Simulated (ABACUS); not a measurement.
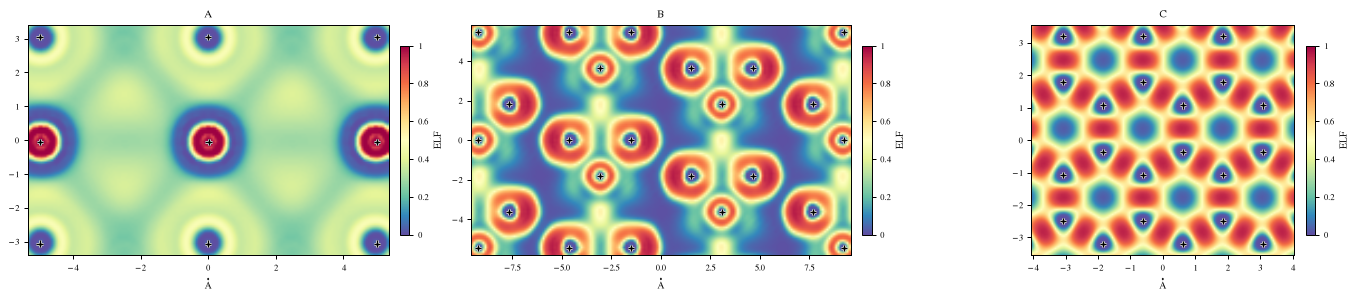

The ELF of 3 systems, each on a plane through atoms (crosses mark nuclei in the plane).

Method: Kohn-Sham DFT of a periodic cell, PBE, PseudoDojo NC SR 0.4.1 PBE standard (ABACUS 3.10.1).

System 1: C, the (001) plane of the conventional cell. Space group R-3m; a structure from a database of computed crystals, not necessarily the ambient phase.

```cif
data_structure
_symmetry_space_group_name_H-M 'P 1'
_symmetry_Int_Tables_number 1
_cell_length_a 2.4664
_cell_length_b 2.4664
_cell_length_c 24.8478
_cell_angle_alpha 90.000
_cell_angle_beta 90.000
_cell_angle_gamma 120.000
_cell_volume 130.90
loop_
_atom_site_label
_atom_site_type_symbol
_atom_site_fract_x
_atom_site_fract_y
_atom_site_fract_z
_atom_site_occupancy
C1 C 0.00000 0.00000 0.08717 1
C2 C 0.66667 0.33333 0.42051 1
C3 C 0.33333 0.66667 0.75384 1
C4 C 0.66667 0.33333 0.08718 1
C5 C 0.33333 0.66667 0.42052 1
C6 C 0.00000 0.00000 0.75385 1
C7 C 0.00000 0.00000 0.24615 1
C8 C 0.66667 0.33333 0.57948 1
C9 C 0.33333 0.66667 0.91282 1
C10 C 0.66667 0.33333 0.24616 1
C11 C 0.33333 0.66667 0.57949 1
C12 C 0.00000 0.00000 0.91283 1
```

System 2: LiPb, the (101̄) plane of the standardised cell. Space group P1; changed on purpose from its base cell (atoms moved at random by about 0.05 A).

System 3: WS2, the (110) plane of the conventional cell. Space group R3m; not relaxed (largest force 0.6 eV/Å); computed pressure about 5 GPa in this cell.

```
CELL_PARAMETERS angstrom
-1.57900 2.73491 0.00000
3.15800 0.00000 0.00000
0.00000 0.00000 -18.49000
ATOMIC_POSITIONS crystal
W 0.33333 0.66667 0.66667
W 0.66667 0.33333 0.33333
W 0.00000 0.00000 0.00000
S 0.66667 0.33333 0.75233
S 0.00000 0.00000 0.41900
S 0.33333 0.66667 0.08567
S 0.33333 0.66667 0.91637
S 0.66667 0.33333 0.58303
S 0.00000 0.00000 0.24970
```

Question: Match each panel to its system.

Answer: Panel A is system 2, LiPb: the plane holds Pb and Li. Li–Pb (3.01 Å): the ELF is about 0.40 at the midpoint. Panel B is system 3, WS2: the plane holds W and S. W–S (2.39 Å): the ELF peaks at about 0.85 in the valence shell of S, 0.8 Å from its nucleus, and is about 0.50 at the midpoint. Panel C is system 1, C: the plane holds C. C–C (1.42 Å): the ELF peaks at about 0.95 between the atoms (a covalent bond).

Run times: 3 timed runs behind this (PBE single point; inputs of 2 to 4 atoms) needed 36 s to 12 min of wall time each, on 4 MPI ranks of AMD EPYC 9R45 (Zen 5) or Intel Xeon Platinum 8488C (Sapphire Rapids). Launch command: `OMP_NUM_THREADS=1 mpirun -np 4 abacus > log`. The hosts were shared, so the times are rough.
